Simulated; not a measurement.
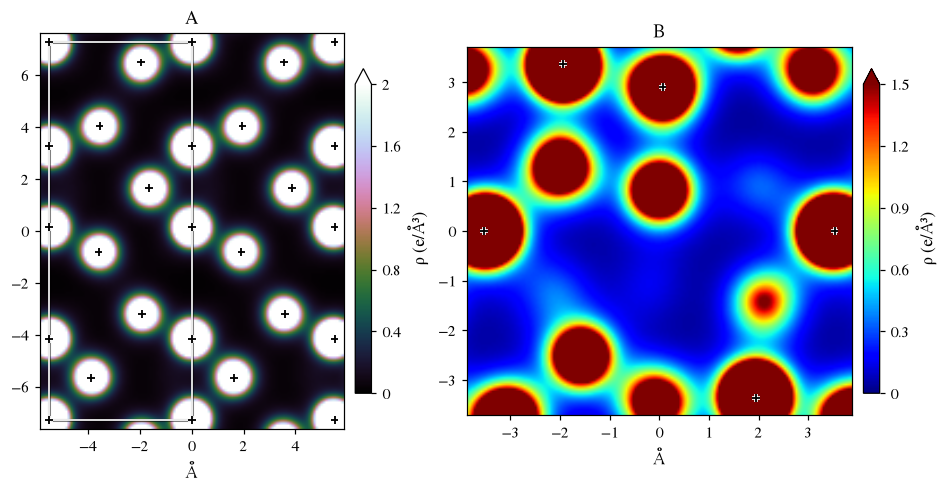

The valence charge density (pseudo) of 2 systems, each on a plane through atoms (crosses mark nuclei in the plane).

Theory: DFT r2SCAN, scalar-relativistic, plane waves, PAW.

System 1: In₂O₃, the (010) plane of the conventional cell. Space group R-3; not relaxed (largest force 0.6 eV/Å).

System 2: SnO₂, the (111) plane of the conventional cell. Space group Pbcn; a cell that goes back to a database of computed crystals (as listed there, or changed since), not necessarily the ambient phase.

```yaml
crystal:
  lattice:
    - [4.73226, 0.00000, 0.00000]
    - [0.00000, 5.74336, 0.00000]
    - [0.00000, 0.00000, 5.23811]
  atoms:
    - { symbol: Sn, position: [0.50000, 0.66519, 0.75000] }
    - { symbol: Sn, position: [0.00000, 0.83481, 0.25000] }
    - { symbol: Sn, position: [0.50000, 0.33481, 0.25000] }
    - { symbol: Sn, position: [0.00000, 0.16519, 0.75000] }
    - { symbol: O, position: [0.72980, 0.60762, 0.07888] }
    - { symbol: O, position: [0.22980, 0.89238, 0.92112] }
    - { symbol: O, position: [0.77020, 0.89238, 0.57888] }
    - { symbol: O, position: [0.27020, 0.60762, 0.42112] }
    - { symbol: O, position: [0.72980, 0.39238, 0.57888] }
    - { symbol: O, position: [0.22980, 0.10762, 0.42112] }
    - { symbol: O, position: [0.77020, 0.10762, 0.07888] }
    - { symbol: O, position: [0.27020, 0.39238, 0.92112] }
```

> Which map belongs to which system?

Panel A is system 1, In₂O₃: the plane holds In and O. In–O (2.11 Å): ρ is about 0.56 e/Å³ halfway. Panel B is system 2, SnO₂: the plane holds Sn and O. Sn–O (2.06 Å): the density is about 0.65 e/Å³ at the midpoint.

Wall times: r2SCAN single point (10 atoms), 6.6 s on 2 threads of AMD EPYC 9R45 (Zen 5); r2SCAN cell relaxation (12 atoms), 2.9 min on 2 threads of Intel Xeon Platinum 8259CL (Skylake/Cascade Lake). Launch command: `dft run input.yaml --threads 2 --pin off --max-ram 5120MiB --backend cpu --events-out ev --progress --plain --runs-dir out`. The times give a sense of scale, and aren't a controlled comparison. The hosts were shared with other jobs. The program was a development build.
